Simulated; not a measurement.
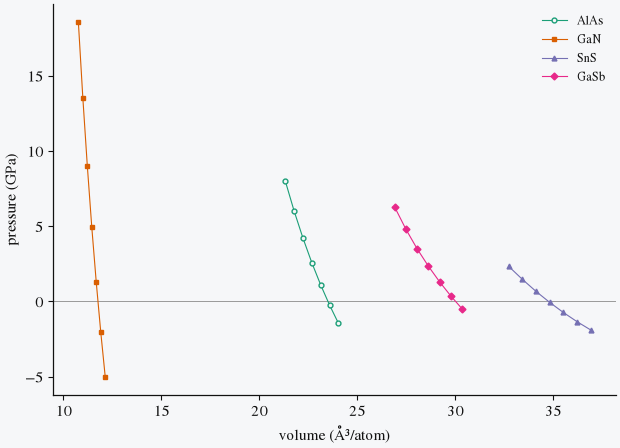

Figure. Pressure against volume, with one curve for each compound, for AlAs, GaN, GaSb and SnS (all in space group F-43m (No. 216)).

Settings that differ: AlAs: k mesh 8×8×8; GaN: k mesh 10×10×10; SnS: k mesh 7×7×7; GaSb: k mesh 8×8×8.

The fitted equilibrium volumes, smallest first, are GaN 11.757, AlAs 23.492, GaSb 30.008, SnS 34.747 Å³/atom. The fitted bulk moduli, smallest first, are SnS 35.0, GaSb 44.3, AlAs 67.1, GaN 172.1 GPa. For AlAs, the pressure falls from 8.03 GPa at volume 21.31 Å³/atom to −1.46 GPa at 24.04 Å³/atom, and changes sign near 23.50 Å³/atom. For GaN, the pressure falls from 18.60 GPa at volume 10.76 Å³/atom to −5.02 GPa at 12.13 Å³/atom, and changes sign near 11.76 Å³/atom. For SnS, the pressure falls from 2.33 GPa at volume 32.72 Å³/atom to −1.89 GPa at 36.90 Å³/atom, and changes sign near 34.75 Å³/atom.

Calculation: all-electron LAPW DFT, no spin polarisation; energies at scaled volumes of the given cell, shape and fractions fixed, counted from the fit's minimum, third-order Birch-Murnaghan fit. Level: PBE.

```csv
setting,value
occupations,Fermi–Dirac
smearing width,0.05 eV
potentials,"all electron LAPW, scalar relativistic"
```

Cost: 4 timed runs behind this (PBE equation of state; inputs of 2 atoms) took 68 s to 2.8 min of wall time each, on one thread of various AMD EPYC and Arm Neoverse processors. The hosts were shared with other jobs. The program was a development build.
